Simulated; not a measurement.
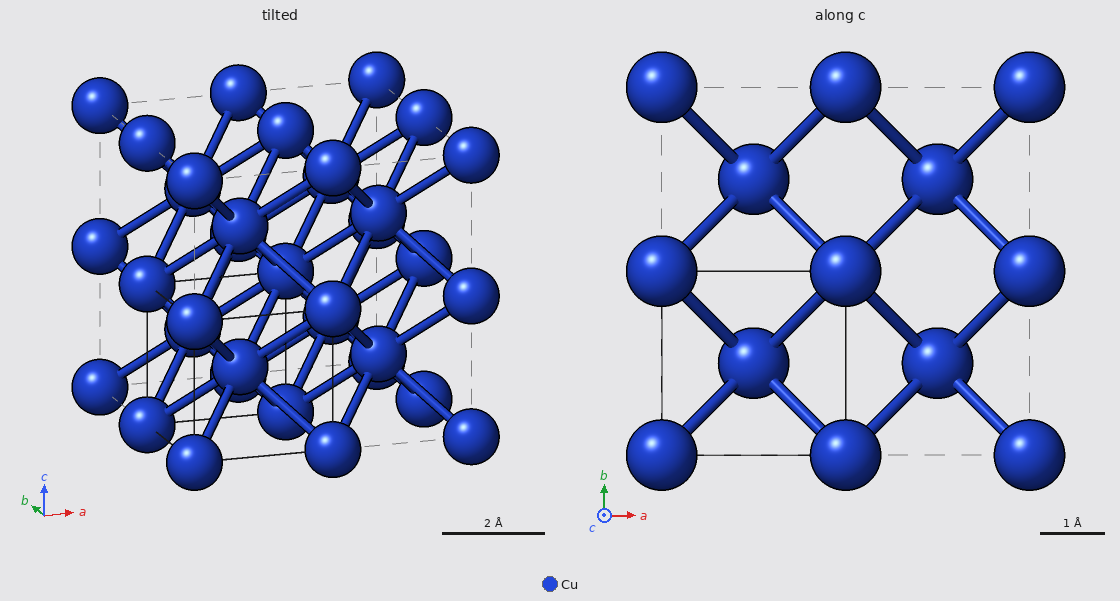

The image is a ball-and-stick drawing of a crystal, viewed slightly off an axis and along the c axis. A block of 2×2×2 cells is shown, with one conventional unit cell in solid outline. Cell: a = 2.885 Å, b = 2.885 Å, c = 2.885 Å, α = 90.00°, β = 90.00°, γ = 90.00°.

- The element is copper.
- The symmetry is that of Im-3m (No. 229), on a body-centred cubic lattice.
- In terms of structure types, this is body-centred cubic (W type).
- The cell holds two atoms.
- Around each Cu lie eight Cu in a cubic arrangement at about 2.5 Å. Some metal-metal contacts may not be counted.
- The bonds build a three-dimensional framework.

The model was built from a structure listed in the Materials Project, with elements exchanged, so it need not be a known form of the compound. Atoms and cell were optimised with DFT PBE, scalar-relativistic, plane waves, PAW.

The PBE cell relaxation behind this (3 atoms in its input) took 36 s of wall time on one thread of AMD EPYC 7R43 (Zen 3), with a peak memory of 0.57 GiB. The host was shared, and the program was a development build.
